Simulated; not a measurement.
## NaGdS2: single-point calculation (part 1 of 2)

System: NaGdS2 (R-3m, 4 atoms in the cell).
Method: DFT, LDA, PAW with the program's default frozen-core files, scalar-relativistic, spin-polarised.

The structure derives from an entry of the Crystallography Open Database. It belongs to a series of runs on one base structure; here: free moments from the typed start, PAW files.

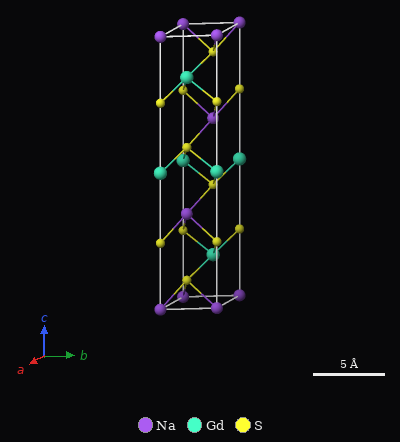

Figure 1. The structure (ball-and-stick view of the cell 3 times as large as that of the calculation, set on its symmetry axes, seen slightly off an axis). An atom can appear more than once, as a periodic image. Near neighbours in the periodic cell (some may lie outside the picture): Na has 6 S at 2.93 Å; Gd has 6 S at 2.77 Å; S has 3 Gd at 2.77 Å and 3 Na at 2.93 Å.

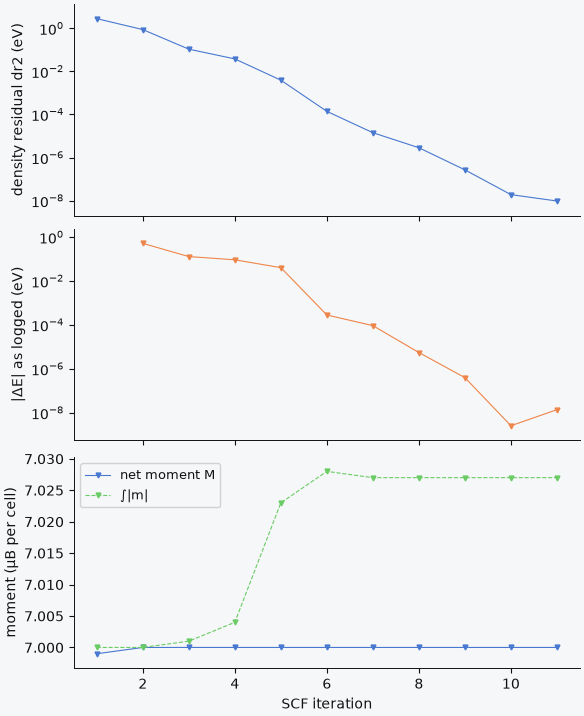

Figure 2. Convergence of the self-consistent field: density residual dr2, size of the energy change and magnetic moment against the SCF iteration. The residual falls at every step. The net moment stays at 7.0 μB per cell.

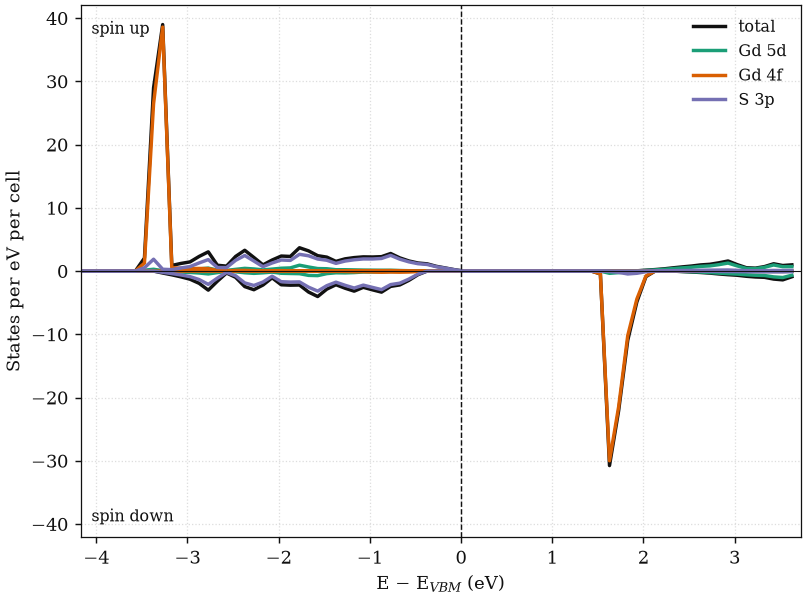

Figure 3. Density of states (projected on Löwdin-orthogonalised atomic shells), with energies from the valence-band top. There is a gap of 1.57 eV on the k-point mesh.

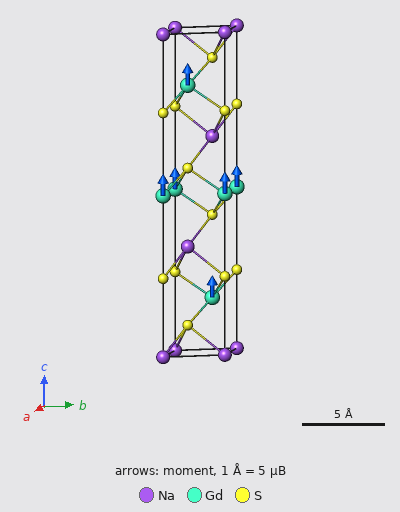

Figure 4. Magnetic moments of the sites as blue arrows (ball-and-stick view of the cell 3 times as large as that of the calculation, set on its symmetry axes, seen slightly off an axis); small moments hardly show. The run is collinear, so the axis drawn is arbitrary. Site moments: Gd2 (6.88 μB). They are counted near the atoms and needn't add up to the moment of the cell. Atoms are counted from 1 in the order of the input.

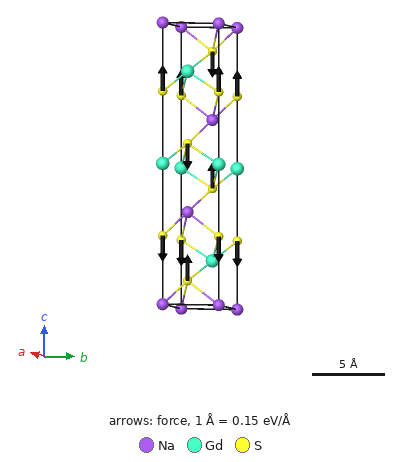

Figure 5. Forces on the atoms as black arrows (ball-and-stick view of the cell 3 times as large as that of the calculation, set on its symmetry axes, seen at an oblique angle). The largest act on S3, S4 (0.28 eV/Å). Atoms are counted from 1 in the order of the input and aren't labelled in the picture. The geometry is not a stationary point of this energy.

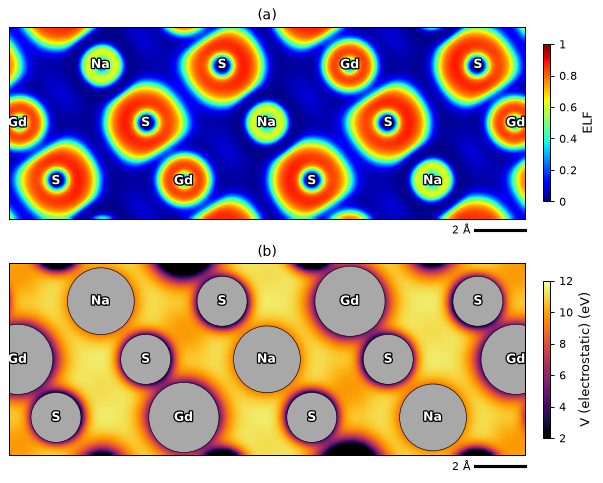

Figure 6. (a) electron localisation function; (b) electrostatic potential (local pseudopotential plus Hartree) felt by an electron on the (110) plane of the conventional cell. Grey discs, where drawn, cover atomic cores. The section cuts through Na, Gd and S sites. Gd–S (2.77 Å): the ELF peaks at about 0.85 in the valence shell of S, 0.8 Å from its nucleus, and drops to about 0.20 between the two atoms. Na–S (2.93 Å): the ELF is about 0.45 at the midpoint, which marks ionic bonding with no shared pair. The strong features right at Na and Gd lie inside the PAW spheres (semicore, d or f shells) and say nothing about bonding. Outside the cores the potential energy rises away from the atoms and is highest about 1.9 Å from the nearest atoms; outside the discs it spans about 9 eV, and its zero is arbitrary. The fields are those of the smooth PAW valence density.

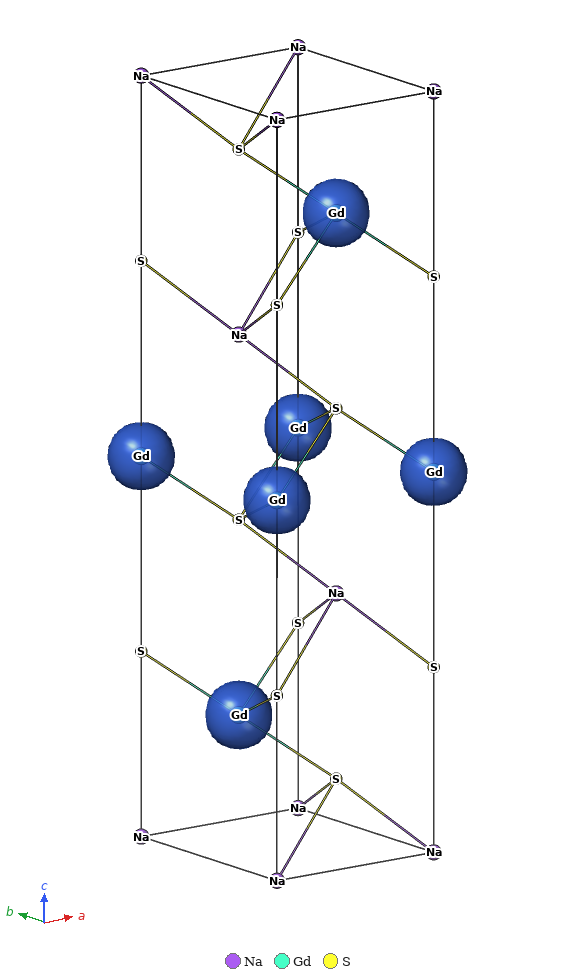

Figure 7. Isosurface of the spin density at +0.5 e/Å³ (blue), seen at an oblique angle. Sticks mark near contacts. The outline is the cell set on symmetry axes. The cell of the calculation (4 atoms) carries 7.0 μB net.

These pictures come from the run below.

The input
```yaml
crystal:
  lattice:
    - [2.0069, 1.1586842552, 6.626]
    - [-2.0069, 1.1586842552, 6.626]
    - [0.0, -2.3173685105, 6.626]
  atoms:
    - { symbol: Na, position: [0.0, 0.0, 0.0] }
    - { symbol: Gd, position: [0.5, 0.5, 0.5], spin: 7.0 }
    - { symbol: S, position: [0.24332, 0.24332, 0.24332] }
    - { symbol: S, position: [0.75668, 0.75668, 0.75668] }
magnetization:
  spin_polarized: true
kpoints:
  mp_grid: { grid: [7, 7, 7] }
scf:
  occupations: { method: fermi_dirac, width: 0.03 }
hamiltonian:
  xc: lda
  pseudopotentials: { kind: paw }
output:
  forces: true
  stress: true
  eigenvalues: true
  populations: true
  dos: { projected: true, de: 0.1, e_range: [-8, 5] }
  write_density: true
  write_potential: true
  elf: true
  volumetric_format: npy
```

Run as:
```bash
dft run input.yaml --threads 2 --pin off --max-ram 6144MiB --backend cpu --events-out ev --progress --plain --runs-dir out
```

What the program printed
```
basis.fft_grid_basis auto: the FFT boxes are laid along the combinations [[1, -1, 0], [0, 1, 0], [0, -1, 1]] of the cell's own vectors, 4.014, 7.020 and 4.014 Å long. The dense box has 27×48×27 points. Along the cell's own vectors, as sized, it would have 48×48×48, 3.16 times as many. Of the 12 symmetry operations that the crystal satisfies within crystal.symmetry.tolerance (time reversal apart; of a slab, those that keep its plane) the dense box along the cell's own vectors carries 12, and the one as laid loses 8 of those. basis.fft_grid_basis: typed keeps the cell's own vectors: state it where this run's energies or levels are differenced outside the engine with another run's, or held beside a run that keeps those vectors. Those combinations have planes normal to reciprocal vector 3, as the cell's own vectors have. Each planar average written beside output.write_density, output.write_potential has a row for each plane of the box: 27. The volumetric files lie along those combinations, not along the cell's own vectors: a cube or XSF file states them, and fields.json those of NumPy files.
Gd: projections on atomic orbitals take those of the free atom [Kr 4d10] 4f7 5s2 5p6 5d1 6s2, of charge +0.00 (hamiltonian.pseudopotentials.projection_atoms); the dataset's partial waves leave at most 2.5e-4 of an orbital's norm unspanned inside its sphere
Engine: dft, aarch64-unknown-linux-gnu
Pseudopotentials: kind: paw
Pseudopotential: Na, paw, valence charge 9, recommended cutoff 420 eV (normal), Na.paw
Pseudopotential: Gd, paw, valence charge 18, recommended cutoff 420 eV (normal), Gd.paw
Pseudopotential: S, paw, valence charge 6, recommended cutoff 420 eV (normal), S.paw
Functional definition: SPW92
  exchange = slater_x
  correlation = pw_c
Crystal: 4 atoms, lattice volume = 92.447 Å³
Basis set: ecut = 420 eV, 1799 PW (Γ), FFT grids on a1−a2, a2, −a2+a3
Bands: 28, of which v1, the nominal top of the filled ones, is band 20 counted from 1 (19 counted from 0)
Symmetry: 12 space group operations
Space group: R-3m (ITA 166), of the structure as read, at distance tolerance 4.5e-5 Å
Magnetic group: BNS 166.97 (UNI 1327), of the structure as read, at distance tolerance 4.5e-5 Å
k-points: 44 of 343
Non-local potential: Na, projectors of the file, l = 0: 3, l = 1: 2, l = 2: 1
Non-local potential: Gd, projectors of the file, l = 0: 3, l = 1: 2, l = 2: 2, l = 3: 3
Non-local potential: S, projectors of the file, l = 0: 2, l = 1: 2, l = 2: 2
PAW form: soft (Blöchl's): semilocal exchange-correlation on the pseudo side does not see the compensation charge
PAW frozen core: Na, regenerated for the run's functional, and the local potential with it (the file was generated under x = pbe(κ = 0.804, μ = 0.2195149727645171), c = pbe(β = 0.06672455060314922))
PAW frozen core: Gd, regenerated for the run's functional, and the local potential with it (the file was generated under x = pbe(κ = 0.804, μ = 0.2195149727645171), c = pbe(β = 0.06672455060314922))
PAW frozen core: S, regenerated for the run's functional, and the local potential with it (the file was generated under x = pbe(κ = 0.804, μ = 0.2195149727645171), c = pbe(β = 0.06672455060314922))
PAW one-centre angular grid: Na, 110 points (default); XC on 64 Gauss nodes
PAW one-centre angular grid: Gd, 590 points (default); XC on 64 Gauss nodes
PAW one-centre angular grid: S, 110 points (default); XC on 64 Gauss nodes
Initial density: superposition of atomic densities (chi_scale 0.1, normalization cell, long waves kept (reshape's long-wave potential 0.01 eV rms))
Starting moments: Σ|m| = 7 μB on 1 of 4 sites
Initial wavefunctions: pseudopotential atomic-orbital guess
Functional: x = slater, c = lda
```

The run behind this (4 atoms in its input) needed 11 s of wall time on 2 threads of Arm Neoverse V2, with a peak memory of 0.5 GiB. The host was shared with other jobs. The program was a development build.
